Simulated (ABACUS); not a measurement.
## Geometry relaxation, with input and output: C (part 1 of 2)

C (Fd-3m, 2 atoms in the cell), computed with Kohn-Sham DFT of a periodic cell, OLYP, SPMS ONCV 1.0 PBE, no spin polarisation (ABACUS 3.10.1).

The structure derives from an entry of the Crystallography Open Database.

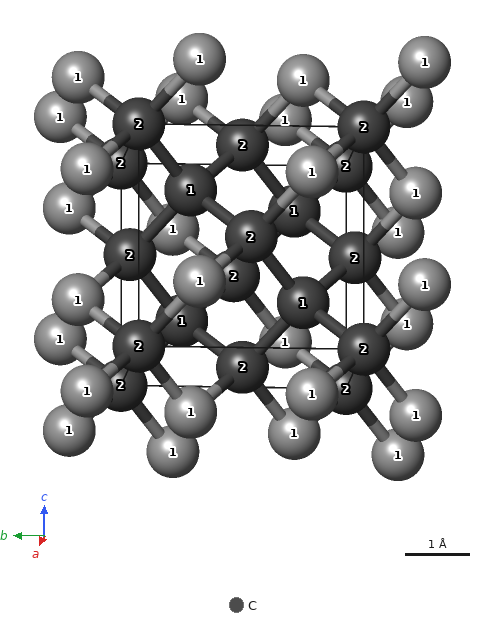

**Figure 1.** The structure as given in the input (ball-and-stick view of the cell 4 times as large as that of the calculation, set on its symmetry axes, seen at an oblique angle; neighbours outside the cell are drawn fainter; atoms are numbered from 1 in the order of the input).

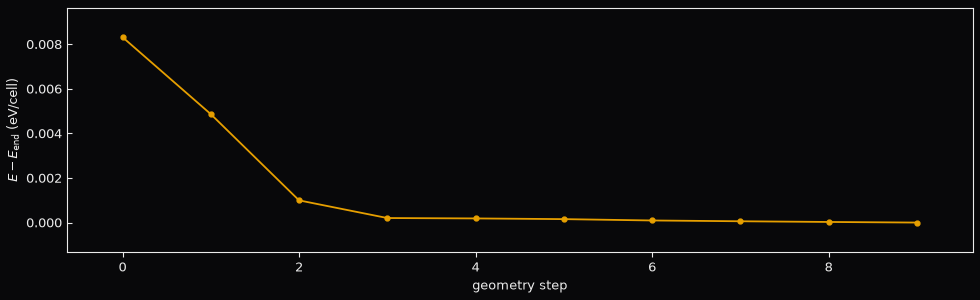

**Figure 2.** Progress of the relaxation, step by step (steps are counted from 0).

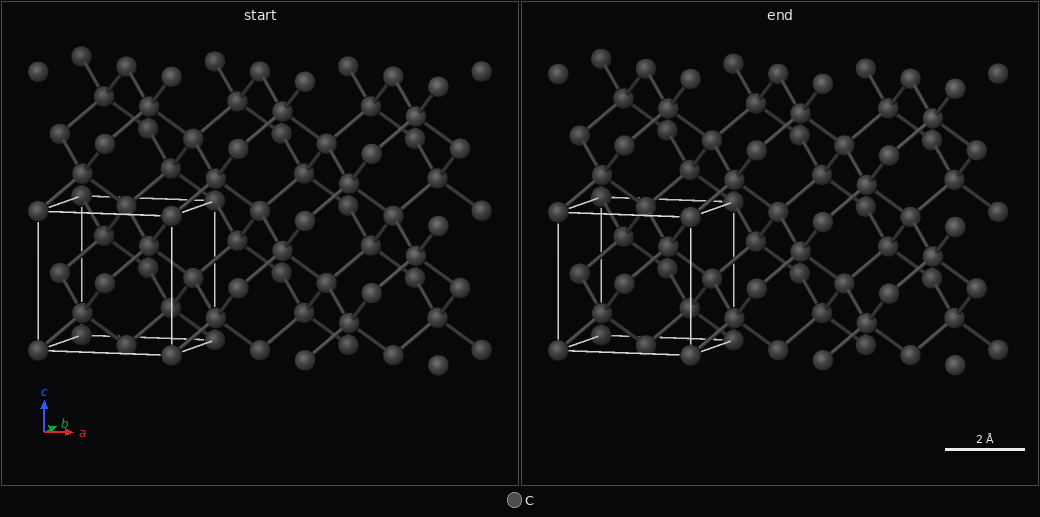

**Figure 3.** Before (left) and after (right) the relaxation, at one scale (ball-and-stick view of the cell 4 times as large as that of the calculation, set on its symmetry axes, repeated 3 × 1 × 2, seen slightly off an axis). No atom moves by more than 0.005 Å relative to the cell. Cell: a = b = c 3.567 → 3.539 Å (−0.8 %). Volume −2.3 %. Among the contacts that change: C1–C2 1.544 → 1.532 Å. The space group stays Fd-3m (No. 227). The energy falls by 8.3 meV per cell of the calculation in 9 geometry steps. All forces vanish by symmetry, so only the cell relaxes. The pressure goes from −10.30 to −0.02 GPa. (Atoms are counted from 1 in the order of the input.)

The input and output of the run follow.

## The input
```python
"""Relaxation by an ASE optimiser with ABACUS as a small file-based calculator."""
import re
import subprocess
import spglib
from ase import Atoms
import numpy as np
from ase.calculators.calculator import Calculator, all_changes
from ase.filters import FrechetCellFilter
from ase.io import read
from ase.optimize import FIRE
from ase.stress import full_3x3_to_voigt_6_stress
from ase.units import Bohr, GPa

atoms = read("C.cif")
cell, frac, numbers = spglib.standardize_cell((atoms.cell[:], atoms.get_scaled_positions(), atoms.numbers), to_primitive=True, symprec=1e-4)
atoms = Atoms(numbers=numbers, cell=cell, scaled_positions=frac, pbc=True)  # the primitive cell
atoms = atoms[(-atoms.numbers).argsort(kind="stable")]  # ABACUS lists atoms element by element
pseudo = {'C': '06_C_4_1.2_1.2_pbe_n_v1.0.upf'}
orbital = {}
magmoms = None
kmesh = [10, 10, 10]
params = {
    'suffix': 'C',
    'calculation': 'scf',
    'basis_type': 'pw',
    'pseudo_dir': './',
    'symmetry': 1,
    'dft_functional': 'GGA_X_OPTX+GGA_C_LYP',
    'ecutwfc': 82,
    'pseudo_rcut': 10,
    'nspin': 1,
    'nbands': 8,
    'ks_solver': 'dav',
    'smearing_method': 'fd',
    'smearing_sigma': 0.00367493,
    'scf_thr': 1e-08,
    'scf_nmax': 100,
    'mixing_type': 'broyden',
    'mixing_beta': 0.7,
    'cal_force': 1,
    'cal_stress': 1,
    'kpar': 4,
}


def write_input(atoms):
    symbols = atoms.get_chemical_symbols()
    elements = list(dict.fromkeys(symbols))
    lines = ["ATOMIC_SPECIES"] + [f"{e} {atoms.get_masses()[symbols.index(e)]:.4f} {pseudo[e]}" for e in elements]
    if orbital:
        lines += ["", "NUMERICAL_ORBITAL"] + [orbital[e] for e in elements]
    lines += ["", "LATTICE_CONSTANT", f"{1 / Bohr:.10f}", "", "LATTICE_VECTORS"]
    lines += [" ".join(f"{x:.10f}" for x in v) for v in atoms.cell]
    lines += ["", "ATOMIC_POSITIONS", "Direct"]
    for e in elements:
        lines += ["", e, "0.0", str(symbols.count(e))]
        for i, p in enumerate(atoms.get_scaled_positions(wrap=False)):
            if symbols[i] == e:
                mag = "" if magmoms is None else " mag " + " ".join(str(x) for x in (magmoms[i] if isinstance(magmoms[i], list) else [magmoms[i]]))
                lines.append(" ".join(f"{x:.10f}" for x in p) + " 1 1 1" + mag)
    open("STRU", "w").write("\n".join(lines) + "\n")
    open("KPT", "w").write("K_POINTS\n0\nGamma\n%d %d %d 0 0 0\n" % tuple(kmesh))
    open("INPUT", "w").write("INPUT_PARAMETERS\n" + "".join(f"{k:<20s}{v}\n" for k, v in params.items()))


class Abacus(Calculator):
    implemented_properties = ["energy", "free_energy", "forces", "stress"]

    def calculate(self, atoms=None, properties=("energy",), system_changes=all_changes):
        super().calculate(atoms, properties, system_changes)
        write_input(self.atoms)
        subprocess.run(['mpirun', '-np', '4', 'abacus'], check=True)
        log = open("OUT.C/running_scf.log").read()
        if "charge density convergence is achieved" not in log:
            raise RuntimeError("SCF not converged")
        rows = lambda title, n: np.array([l.split()[-3:] for l in log.split(title)[-1].split("\n")[2:2 + n]], float)
        energy = float(re.findall(r"FINAL_ETOT_IS (\S+)", log)[-1])
        stress = -rows("TOTAL-STRESS", 3) / 10 * GPa  # ABACUS prints kbar, compression positive
        self.results = dict(energy=energy, free_energy=energy, forces=rows("TOTAL-FORCE", len(self.atoms)), stress=full_3x3_to_voigt_6_stress(stress))


atoms.calc = Abacus()
opt = FIRE(FrechetCellFilter(atoms), logfile="opt.log", trajectory="relax.traj")
print("optimiser converged:", opt.run(fmax=0.01, steps=60))
```

## File C.cif
```
data_C
_cell_length_a 3.56674000
_cell_length_b 3.56674000
_cell_length_c 3.56674000
_cell_angle_alpha 90.00000000
_cell_angle_beta 90.00000000
_cell_angle_gamma 90.00000000
_space_group_name_H-M_alt 'Fd-3m'
_space_group_name_Hall 'F 4d 2 3 -1d'
_space_group_IT_number 227
loop_
_space_group_symop_operation_xyz
'x,y,z'
'-y+1/4,x+1/4,z+1/4'
'-x,-y+1/2,z+1/2'
'y+3/4,-x+1/4,z+3/4'
'x,-y,-z'
'-y+1/4,-x+3/4,-z+3/4'
'-x,y+1/2,-z+1/2'
'y+3/4,x+3/4,-z+1/4'
'z,x,y'
'z+1/4,-y+1/4,x+1/4'
'z+1/2,-x,-y+1/2'
'z+3/4,y+3/4,-x+1/4'
'-z,x,-y'
'-z+3/4,-y+1/4,-x+3/4'
'-z+1/2,-x,y+1/2'
'-z+1/4,y+3/4,x+3/4'
'y,z,x'
'x+1/4,z+1/4,-y+1/4'
'-y+1/2,z+1/2,-x'
'-x+1/4,z+3/4,y+3/4'
'-y,-z,x'
'-x+3/4,-z+3/4,-y+1/4'
'y+1/2,-z+1/2,-x'
'x+3/4,-z+1/4,y+3/4'
'-x+1/4,-y+1/4,-z+1/4'
'y,-x,-z'
'x+1/4,y+3/4,-z+3/4'
'-y+1/2,x,-z+1/2'
'-x+1/4,y+1/4,z+1/4'
'y,x+1/2,z+1/2'
'x+1/4,-y+3/4,z+3/4'
'-y+1/2,-x+1/2,z'
'-z+1/4,-x+1/4,-y+1/4'
'-z,y,-x'
'-z+3/4,x+1/4,y+3/4'
'-z+1/2,-y+1/2,x'
'z+1/4,-x+1/4,y+1/4'
'z+1/2,y,x+1/2'
'z+3/4,x+1/4,-y+3/4'
'z,-y+1/2,-x+1/2'
'-y+1/4,-z+1/4,-x+1/4'
'-x,-z,y'
'y+3/4,-z+3/4,x+1/4'
'x,-z+1/2,-y+1/2'
'y+1/4,z+1/4,-x+1/4'
'x+1/2,z+1/2,y'
'-y+3/4,z+3/4,x+1/4'
'-x+1/2,z,-y+1/2'
'x,y+1/2,z+1/2'
'-y+1/4,x+3/4,z+3/4'
'-x,-y,z'
'y+3/4,-x+3/4,z+1/4'
'x,-y+1/2,-z+1/2'
'-y+1/4,-x+1/4,-z+1/4'
'-x,y,-z'
'y+3/4,x+1/4,-z+3/4'
'z,x+1/2,y+1/2'
'z+1/4,-y+3/4,x+3/4'
'z+1/2,-x+1/2,-y'
'z+3/4,y+1/4,-x+3/4'
'-z,x+1/2,-y+1/2'
'-z+3/4,-y+3/4,-x+1/4'
'-z+1/2,-x+1/2,y'
'-z+1/4,y+1/4,x+1/4'
'y,z+1/2,x+1/2'
'x+1/4,z+3/4,-y+3/4'
'-y+1/2,z,-x+1/2'
'-x+1/4,z+1/4,y+1/4'
'-y,-z+1/2,x+1/2'
'-x+3/4,-z+1/4,-y+3/4'
'y+1/2,-z,-x+1/2'
'x+3/4,-z+3/4,y+1/4'
'-x+1/4,-y+3/4,-z+3/4'
'y,-x+1/2,-z+1/2'
'x+1/4,y+1/4,-z+1/4'
'-y+1/2,x+1/2,-z'
'-x+1/4,y+3/4,z+3/4'
'y,x,z'
'x+1/4,-y+1/4,z+1/4'
'-y+1/2,-x,z+1/2'
'-z+1/4,-x+3/4,-y+3/4'
'-z,y+1/2,-x+1/2'
'-z+3/4,x+3/4,y+1/4'
'-z+1/2,-y,x+1/2'
'z+1/4,-x+3/4,y+3/4'
'z+1/2,y+1/2,x'
'z+3/4,x+3/4,-y+1/4'
'z,-y,-x'
'-y+1/4,-z+3/4,-x+3/4'
'-x,-z+1/2,y+1/2'
'y+3/4,-z+1/4,x+3/4'
'x,-z,-y'
'y+1/4,z+3/4,-x+3/4'
'x+1/2,z,y+1/2'
'-y+3/4,z+1/4,x+3/4'
'-x+1/2,z+1/2,-y'
'x+1/2,y,z+1/2'
'-y+3/4,x+1/4,z+3/4'
'-x+1/2,-y+1/2,z'
'y+1/4,-x+1/4,z+1/4'
'x+1/2,-y,-z+1/2'
'-y+3/4,-x+3/4,-z+1/4'
'-x+1/2,y+1/2,-z'
'y+1/4,x+3/4,-z+3/4'
'z+1/2,x,y+1/2'
'z+3/4,-y+1/4,x+3/4'
'z,-x,-y'
'z+1/4,y+3/4,-x+3/4'
'-z+1/2,x,-y+1/2'
'-z+1/4,-y+1/4,-x+1/4'
'-z,-x,y'
'-z+3/4,y+3/4,x+1/4'
'y+1/2,z,x+1/2'
'x+3/4,z+1/4,-y+3/4'
'-y,z+1/2,-x+1/2'
'-x+3/4,z+3/4,y+1/4'
'-y+1/2,-z,x+1/2'
'-x+1/4,-z+3/4,-y+3/4'
'y,-z+1/2,-x+1/2'
'x+1/4,-z+1/4,y+1/4'
'-x+3/4,-y+1/4,-z+3/4'
'y+1/2,-x,-z+1/2'
'x+3/4,y+3/4,-z+1/4'
'-y,x,-z'
'-x+3/4,y+1/4,z+3/4'
'y+1/2,x+1/2,z'
'x+3/4,-y+3/4,z+1/4'
'-y,-x+1/2,z+1/2'
'-z+3/4,-x+1/4,-y+3/4'
'-z+1/2,y,-x+1/2'
'-z+1/4,x+1/4,y+1/4'
'-z,-y+1/2,x+1/2'
'z+3/4,-x+1/4,y+3/4'
'z,y,x'
'z+1/4,x+1/4,-y+1/4'
'z+1/2,-y+1/2,-x'
'-y+3/4,-z+1/4,-x+3/4'
'-x+1/2,-z,y+1/2'
'y+1/4,-z+3/4,x+3/4'
'x+1/2,-z+1/2,-y'
'y+3/4,z+1/4,-x+3/4'
'x,z+1/2,y+1/2'
'-y+1/4,z+3/4,x+3/4'
'-x,z,-y'
'x+1/2,y+1/2,z'
'-y+3/4,x+3/4,z+1/4'
'-x+1/2,-y,z+1/2'
'y+1/4,-x+3/4,z+3/4'
'x+1/2,-y+1/2,-z'
'-y+3/4,-x+1/4,-z+3/4'
'-x+1/2,y,-z+1/2'
'y+1/4,x+1/4,-z+1/4'
'z+1/2,x+1/2,y'
'z+3/4,-y+3/4,x+1/4'
'z,-x+1/2,-y+1/2'
'z+1/4,y+1/4,-x+1/4'
'-z+1/2,x+1/2,-y'
'-z+1/4,-y+3/4,-x+3/4'
'-z,-x+1/2,y+1/2'
'-z+3/4,y+1/4,x+3/4'
'y+1/2,z+1/2,x'
'x+3/4,z+3/4,-y+1/4'
'-y,z,-x'
'-x+3/4,z+1/4,y+3/4'
'-y+1/2,-z+1/2,x'
'-x+1/4,-z+1/4,-y+1/4'
'y,-z,-x'
'x+1/4,-z+3/4,y+3/4'
'-x+3/4,-y+3/4,-z+1/4'
'y+1/2,-x+1/2,-z'
'x+3/4,y+1/4,-z+3/4'
'-y,x+1/2,-z+1/2'
'-x+3/4,y+3/4,z+1/4'
'y+1/2,x,z+1/2'
'x+3/4,-y+1/4,z+3/4'
'-y,-x,z'
'-z+3/4,-x+3/4,-y+1/4'
'-z+1/2,y+1/2,-x'
'-z+1/4,x+3/4,y+3/4'
'-z,-y,x'
'z+3/4,-x+3/4,y+1/4'
'z,y+1/2,x+1/2'
'z+1/4,x+3/4,-y+3/4'
'z+1/2,-y,-x+1/2'
'-y+3/4,-z+3/4,-x+1/4'
'-x+1/2,-z+1/2,y'
'y+1/4,-z+1/4,x+1/4'
'x+1/2,-z,-y+1/2'
'y+3/4,z+3/4,-x+1/4'
'x,z,y'
'-y+1/4,z+1/4,x+1/4'
'-x,z+1/2,-y+1/2'
loop_
_atom_site_label
_atom_site_type_symbol
_atom_site_symmetry_multiplicity
_atom_site_Wyckoff_symbol
_atom_site_fract_x
_atom_site_fract_y
_atom_site_fract_z
_atom_site_occupancy
C1 C 8 a 0.2500000000 0.2500000000 0.2500000000 1
```

## File INPUT
```
INPUT_PARAMETERS
suffix              C
calculation         scf
basis_type          pw
pseudo_dir          ./
symmetry            1
dft_functional      GGA_X_OPTX+GGA_C_LYP
ecutwfc             82
pseudo_rcut         10
nspin               1
nbands              8
ks_solver           dav
smearing_method     fd
smearing_sigma      0.00367493
scf_thr             1e-08
scf_nmax            100
mixing_type         broyden
mixing_beta         0.7
cal_force           1
cal_stress          1
kpar                4
```

## File STRU
```
ATOMIC_SPECIES
C 12.0110 06_C_4_1.2_1.2_pbe_n_v1.0.upf

LATTICE_CONSTANT
1.8897261258

LATTICE_VECTORS
0.0000000000 1.7693401313 1.7693401313
1.7693401313 0.0000000000 1.7693401313
1.7693401313 1.7693401313 0.0000000000

ATOMIC_POSITIONS
Direct

C
0.0
2
0.2500000000 0.2500000000 0.2500000000 1 1 1
0.0000000000 0.0000000000 -0.0000000000 1 1 1
```

## File KPT
```
K_POINTS
0
Gamma
10 10 10 0 0 0
```

Command:
```bash
OMP_NUM_THREADS=1 python run_abacus.py > log
```

## The program's output
```
ABACUS v3.10.1

               Atomic-orbital Based Ab-initio Computation at UStc

 ------------------------------------------------------------------------------------

 READING GENERAL INFORMATION
                           global_out_dir = OUT.C/
                           global_in_card = INPUT
                               pseudo_dir = ./
                              orbital_dir =
                                    DSIZE = 4
                                    GSIZE = 1

 READING UNITCELL INFORMATION
                                    ntype = 1
                  lattice constant (Bohr) = 1.88973
              lattice constant (Angstrom) = 1

 READING ATOM TYPE 1
                               atom label = C
                      L=0, number of zeta = 1
                      L=1, number of zeta = 1
                      L=2, number of zeta = 1
             number of atom for this type = 2

                        TOTAL ATOM NUMBER = 2
DIRECT COORDINATES
    atom                   x                   y                   z     mag                  vx                  vy                  vz
taud_C1            0.2500000000        0.2500000000        0.2500000000  0.0000        0.0000000000        0.0000000000        0.0000000000
taud_C2            0.0000000000        0.0000000000        0.0000000000  0.0000        0.0000000000        0.0000000000        0.0000000000

                          Volume (Bohr^3) = 74.7585
                             Volume (A^3) = 11.0781

 Lattice vectors: (Cartesian coordinate: in unit of a_0)
                   +0            +1.76934            +1.76934
             +1.76934                  +0            +1.76934
             +1.76934            +1.76934                  +0
 Reciprocal vectors: (Cartesian coordinate: in unit of 2 pi/a_0)
            -0.282591           +0.282591           +0.282591
            +0.282591           -0.282591           +0.282591
            +0.282591           +0.282591           -0.282591
 The esolver type has been set to : ksdft_pw

                PAO radial cut off (Bohr) = 10

 Read in pseudopotential file is 06_C_4_1.2_1.2_pbe_n_v1.0.upf
                     pseudopotential type = NC
          exchange-correlation functional = PBE
                 nonlocal core correction = 1
                        valence electrons = 4
                                     lmax = 1
                           number of zeta = 2
                     number of projectors = 4
                           L of projector = 0
                           L of projector = 0
                           L of projector = 1
                           L of projector = 1
 XC functional updated to : GGA_X_OPTX+GGA_C_LYP
          exchange-correlation functional = GGA_X_OPTX+GGA_C_LYP
     initial pseudo atomic orbital number = 8

 SETUP THE ELECTRONS NUMBER
             electron number of element C = 4
       total electron number of element C = 8
            AUTOSET number of electrons:  = 8
                           occupied bands = 4
                                   NBANDS = 8
                                   NLOCAL = 18

 SETUP THE PLANE WAVE BASIS
 energy cutoff for charge/potential (unit:Ry) = 328
            fft grid for charge/potential = [ 27, 27, 27 ]
                        fft grid division = [ 1, 1, 1 ]
        big fft grid for charge/potential = [ 27, 27, 27 ]
                                     nbxx = 19683
                                     nrxx = 19683

 SETUP PLANE WAVES FOR CHARGE/POTENTIAL
                    number of plane waves = 7583
                         number of sticks = 511

 PARALLEL PW FOR CHARGE/POTENTIAL
     PROC   COLUMNS(POT)             PW
        1            511           7583
 --------------- sum -------------------
        1            511           7583
                            number of |g| = 126
                                  max |g| = 29.6272
                                  min |g| = 0

----------- Double Check Mixing Parameters Begin ------------
mixing_type: broyden
mixing_beta: 0.7
mixing_gg0: 1
mixing_gg0_min: 0.1
mixing_ndim: 8
----------- Double Check Mixing Parameters End ------------

 LATTICE VECTORS: (CARTESIAN COORDINATE: IN UNIT OF A0)
                   +0            +1.76934            +1.76934
             +1.76934                  +0            +1.76934
             +1.76934            +1.76934                  +0
                       right hand lattice = 1
                                   NORM_A = 2.50222
                                   NORM_B = 2.50222
                                   NORM_C = 2.50222
                           ALPHA (DEGREE) = 60
                           BETA  (DEGREE) = 60
                           GAMMA (DEGREE) = 60

 The lattice vectors have been changed (STRU_SIMPLE.cif)
```
